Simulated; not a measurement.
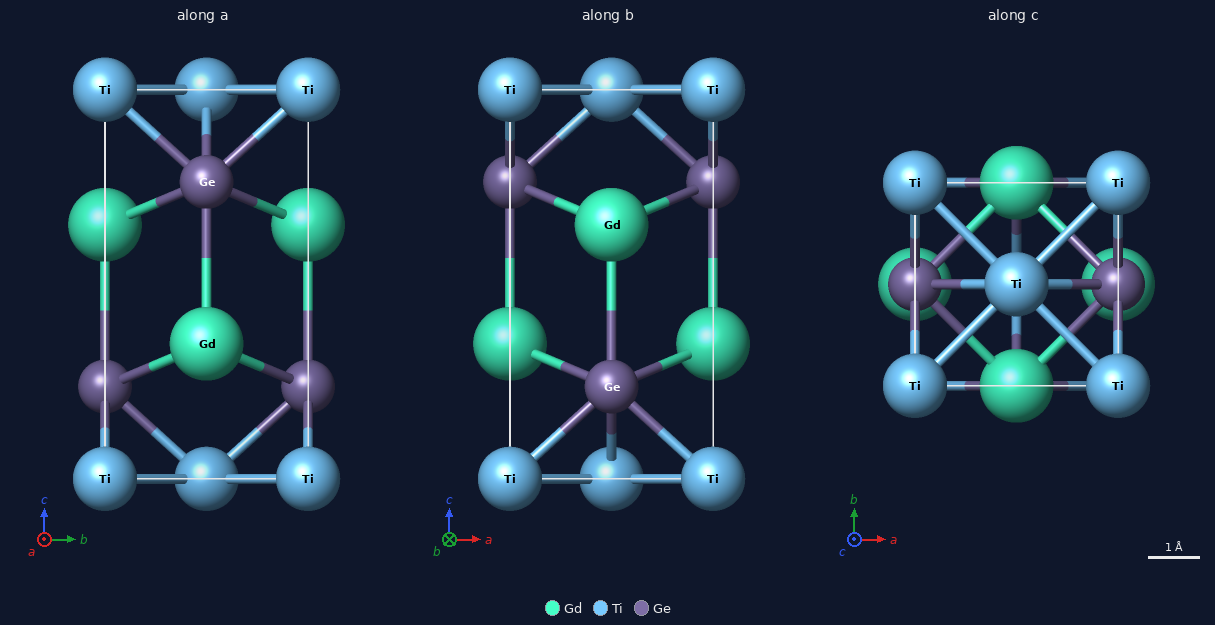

Structure drawing (ball-and-stick), viewed along the a axis, along the b axis and along the c axis. The box is the conventional unit cell; atoms on or close to its faces, edges and corners are drawn wherever they repeat.

Cell constants: a = 4.015 Å, b = 4.015 Å, c = 7.694 Å, α = 90.00°, β = 90.00°, γ = 90.00°.

Bond cut-offs: Gd–Ge up to 3.73 Å, Ge–Ti up to 3.42 Å, Ti–Ti up to 2.94 Å (cut-off distances).

The composition is GdTiGe.

Name the space group.

Answer. P4/nmm (No. 129), with Gd on 2c, Ti on 2a and Ge on 2c.

Which textbook structure type do you recognise?

Answer. PbFCl type.

How far does the bonding extend?

Answer. The bonds build a three-dimensional framework.

The structure was taken from a structure as deposited in the Crystallography Open Database. Relaxation method: DFT PBEsol, scalar-relativistic, plane waves, PAW.

Run time: the PBEsol cell relaxation behind this (6 atoms in its input) took 57 s of wall time on 8 threads of Arm Neoverse V2, with a peak memory of 1.1 GiB. The host was shared, and the program was a development build.
